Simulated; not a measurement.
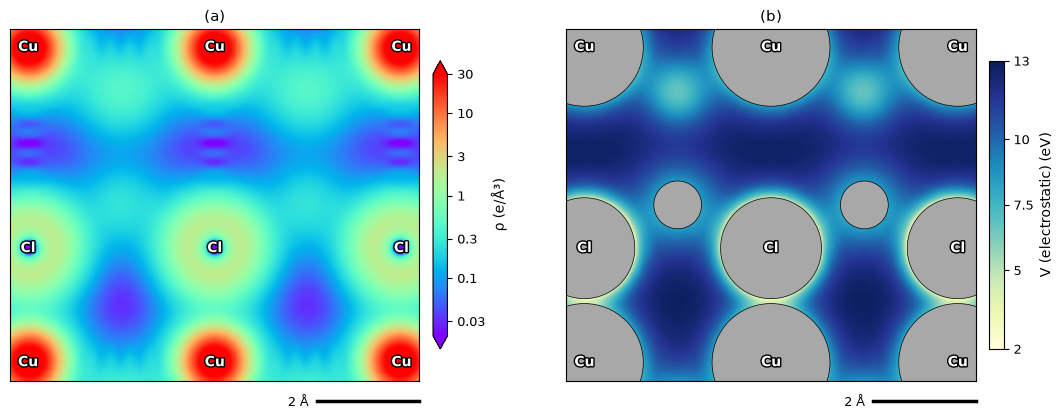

Figure 1: CuCl. (a) valence pseudo-density; (b) electrostatic potential (local pseudopotential plus Hartree) felt by an electron on the (100) plane of the conventional cell. Grey discs cover the atomic cores in the potential map.

Space group P6₃mc; computed pressure about 4 GPa in this cell; computed without spin polarisation.

The calculation used DFT, PBEsol, PAW with the program's default frozen-core files, scalar-relativistic; relaxation of cell and atoms.

The density is the valence pseudo-density of a PAW calculation; it isn't the true density close to the nuclei.

Input

```
crystal:
  lattice:
    - [3.7168560274, 0.0, 0.0]
    - [-1.8584280137, 3.21889174194, 0.0]
    - [0.0, 0.0, 6.18294436619]
  atoms:
    - { symbol: Cu, position: [0.333333333333, 0.666666666667, 0.008672820557] }
    - { symbol: Cu, position: [0.666666666667, 0.333333333333, 0.508672820557] }
    - { symbol: Cl, position: [0.333333333333, 0.666666666667, 0.376327179443] }
    - { symbol: Cl, position: [0.666666666667, 0.333333333333, 0.876327179443] }
kpoints:
  mp_grid: { grid: [6, 6, 4] }
scf:
  occupations: { method: fixed }
hamiltonian:
  xc: pbesol
  pseudopotentials: { kind: paw }
relax:
  f_tol: 0.002
  max_steps: 80
  cell: { p_target: 4 }
output:
  forces: true
  stress: true
  write_density: true
  write_potential: true
  elf: true
  volumetric_format: npy
```

Launched as:

```sh
dft run input.yaml --threads 1 --pin off --max-ram 3072MiB --backend cpu --events-out ev --progress --plain --runs-dir out
```

Below, planes, directions and counts refer to the conventional cell (a = 3.63 Å, b = 3.63 Å, c = 6.13 Å, α = 90.00°, β = 90.00°, γ = 120.00°).

The fields are those of the relaxed geometry.

What do the fields say about this system?

Atoms in the plane: Cu and Cl.
Cu–Cl (2.22 Å): ρ at the midpoint is about 0.54 e/Å³.
Between the atoms the lowest density in this plane is 0.01 e/Å³.
Outside the cores the potential energy rises away from the atoms and is highest about 2.1 Å from the nearest atoms; its zero is arbitrary.

Run time: the PBEsol relaxation behind this (4 atoms in its input) needed 26 s on one thread of Arm Neoverse V2, with a peak memory of 0.32 GiB. The host was shared, so the time is rough. The program was a development build.
